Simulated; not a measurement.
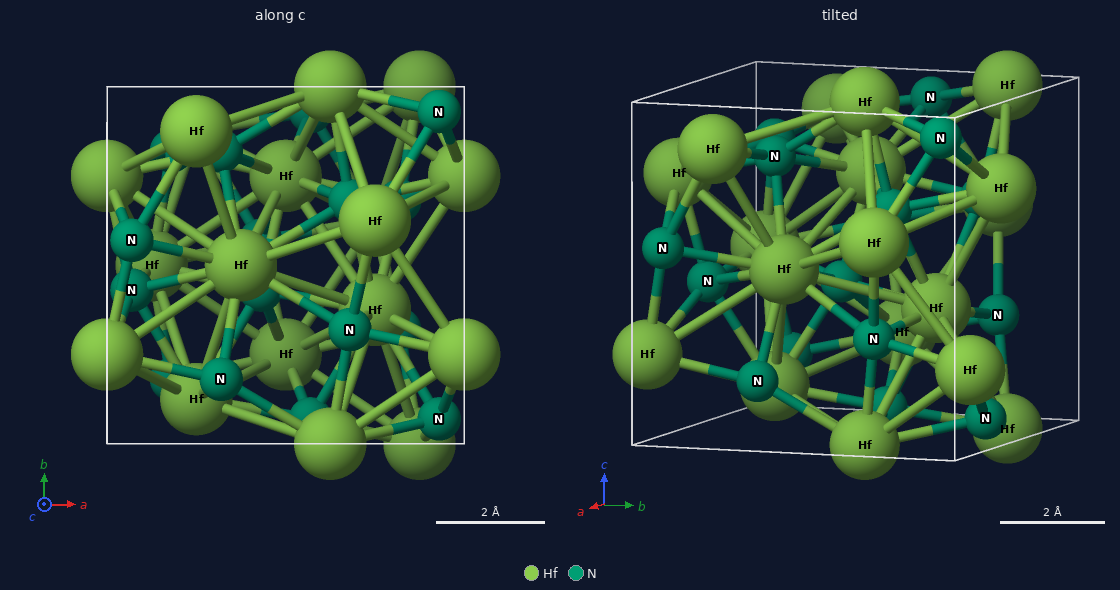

Ball-and-stick drawing of the structure, looking along the c axis and slightly off an axis. The wireframe shows the conventional unit cell.

Hf3N4, space group I-43d (No. 220), a = 6.65 Å, b = 6.65 Å, c = 6.65 Å, α = 90.00°, β = 90.00°, γ = 90.00°.

Calculation details: unnamed code, DFT, PBEsol, plane waves, PAW; an energy cutoff of 420 eV, k-points about 0.33 Å⁻¹ apart, no spin polarisation.

Question: What is the band gap, if any?

Answer: A semiconductor at this level, with a gap of 1.02 eV, direct.

Question: What is the optical dielectric constant?

Answer: ε∞ averages 11.7.

Provenance: a structure listed in the Materials Project. Earlier steps of the study, as a rule a relaxation of our own, may have changed the cell and positions, so they can lie some per cent off the listed ones. It was the input of a calculation with the program.

Run time: the PBEsol phonon run behind this took 1.7 min (wall time) on one NVIDIA H100 GPU, with 2 threads of AMD EPYC 7R13 (Zen 3). The host was shared, so the time is rough. The program was a development build.
